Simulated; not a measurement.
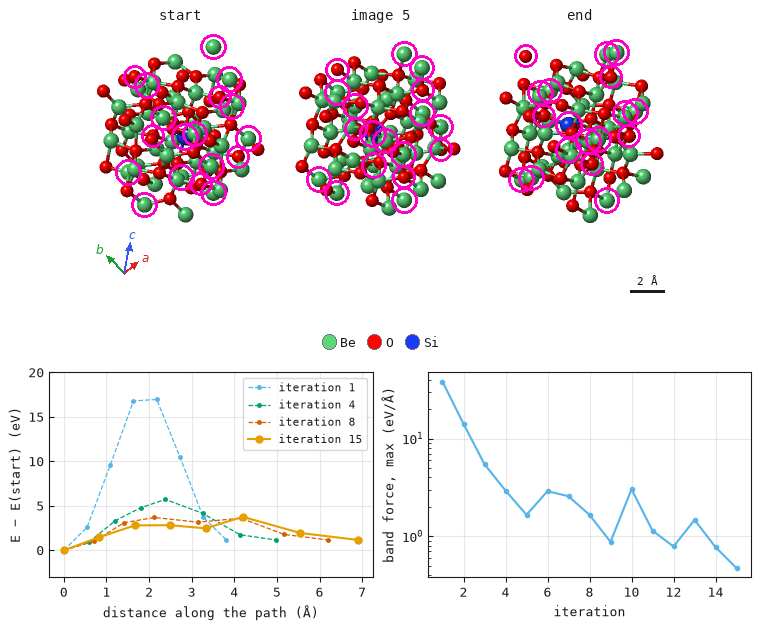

A search for the minimum-energy path of BeO with an interstitial Si (17 atoms in the cell) by the nudged elastic band. Images are numbered from 0 (start) to 7 (end). The plot follows the band through its iterations. The picture is a ball-and-stick view of the atoms within 5.1 Å of the middle of the path, seen from a free direction. The atoms that move most are ringed. Bonds to atoms that aren't drawn are left out.

The calculation used DFT LDA, scalar-relativistic, plane waves, PAW. Set-up: plane-wave cutoff 420 eV; k-point mesh 3 × 3 × 3; Fermi-Dirac smearing 0.05 eV; 6 movable images; climbing image from the first iteration; force threshold 0.05 eV/Å; iteration limit 15.

How did the profile develop, and is the result final?

The result isn't final. The band hadn't converged when the run stopped after 15 iterations. The largest component of the band force went from 38 to 0.47 eV/Å. The barrier read from it is provisional: over the last two iterations the highest image moved from 3.83 eV to 3.77 eV. The first iteration put the highest image at 16.97 eV. Forward barrier 3.77 eV, backward barrier 2.60 eV, with image 5 at the top; the reaction energy is +1.17 eV. The profile has 2 maxima (images 3, 5) with a dip at image 4 (+2.47 eV), which on an unconverged band is provisional.

Limits of the set-up: the periodic images lie only 5.4 Å apart, so the values are limited by the cell's size.

Cost: 15 min on 1 thread of Arm Neoverse V1, on a shared host, peak memory 0.55 GiB.

PAW datasets: the set soft_1.
